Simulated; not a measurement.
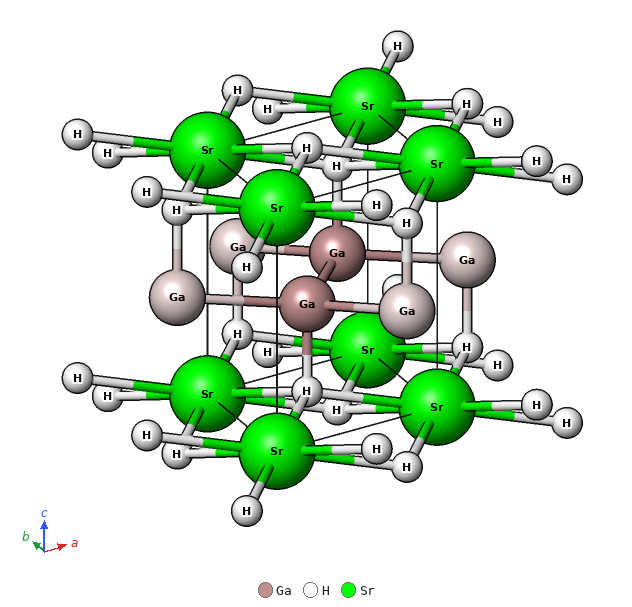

Ball-and-stick representation of a periodic structure, projected slightly off an axis. The frame is the simulation cell; atoms at its boundary are shown with their periodic copies. Atoms just outside the outline that bond to atoms inside are added, in fainter colours.

```
CELL_PARAMETERS angstrom
2.21165 3.83069 0.00000
-2.21165 3.83070 0.00000
0.00000 0.00000 4.73120
ATOMIC_POSITIONS crystal
Ga 0.33330 0.33340 0.46560
Ga 0.66670 0.66660 0.53440
H 0.33330 0.33340 0.10670
H 0.66670 0.66660 0.89330
Sr 0.00000 0.00000 0.00000
```

Computational set-up: DFT, PAW plane waves, PBE, a 420 eV plane-wave basis, k-grid 9×9×7, Fermi-Dirac smearing of 0.1 eV, no spin polarisation.

**What net charge does each kind of atom have (Bader)?**

Sr +1.42 e; Ga -0.17 e; H -0.54 e.

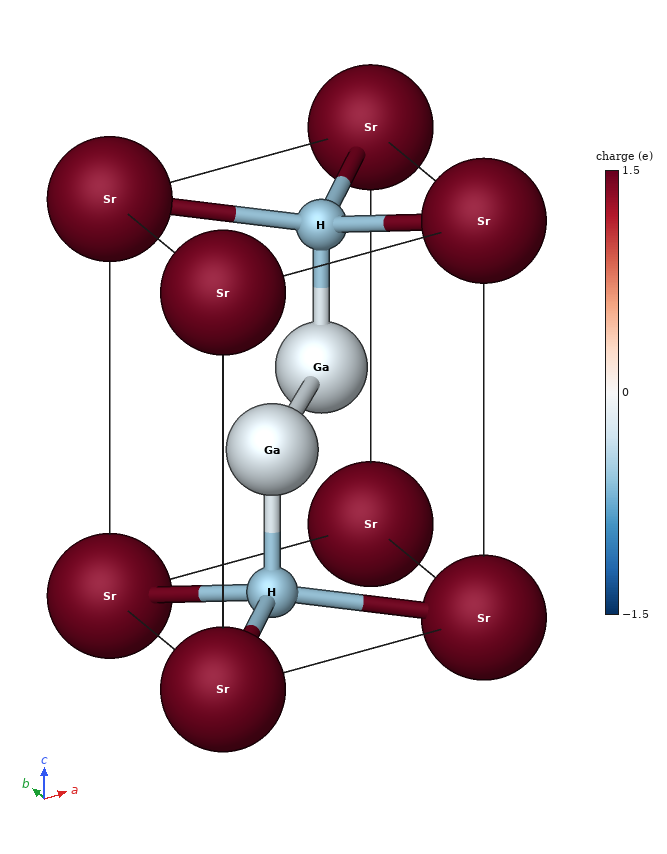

The atoms coloured by those charges.

The model is a structure as deposited in the Crystallography Open Database, scaled to 102.1 % of the listed volume; its atoms and cell weren't optimised. It was the input of a calculation with the program.

The run behind this (5 atoms in its input) needed 56 s on one thread (processor not recorded). The program was a development build.
